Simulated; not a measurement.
Al

```xyz
4
Lattice="2.8213 -2.8188 0.0298 2.8212 2.8188 0.0451 -0.0582 -0.0096 3.9894" Properties=species:S:1:pos:R:3 pbc="T T T"
Al    0.0000    0.0000    0.0000
Al    1.3816   -1.4142    2.0096
Al    2.8212    0.0000    0.0374
Al    1.3815    1.4046    2.0172
```

Space group Fm-3m; a cell that goes back to a database of computed crystals (as listed there, or changed since), not necessarily the ambient phase; computed without spin polarisation.

Theory: DFT r2SCAN, scalar-relativistic, plane waves, PAW.

Question: Predict the valence pseudo-density and electron localisation function between the atoms.

Answer: Al–Al (2.82 Å): ρ at the midpoint is about 0.21 e/Å³; the ELF peaks at about 0.65 between the atoms.

Question: Metal or insulator at this level of theory?

Answer: It is gapless in this calculation (a metal or semimetal).

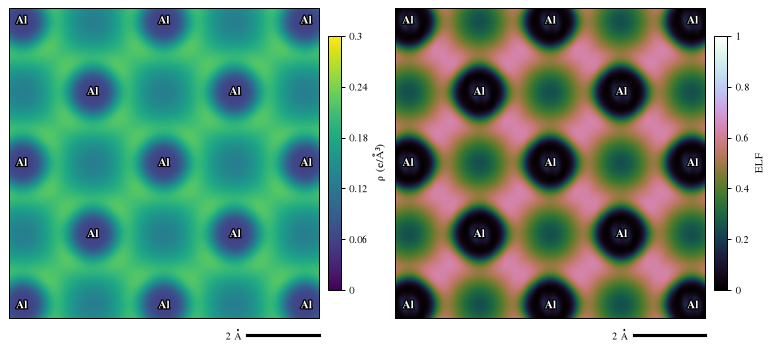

Computed valence pseudo-density and electron localisation function on the (100) plane of the conventional cell, in this order. 

The r2SCAN cell relaxation behind this took 3.1 min of wall time on one thread of virtual AMD Turin (Zen 5), with a peak memory of 0.63 GiB. The host was shared, so the time is rough. The program was a development build.
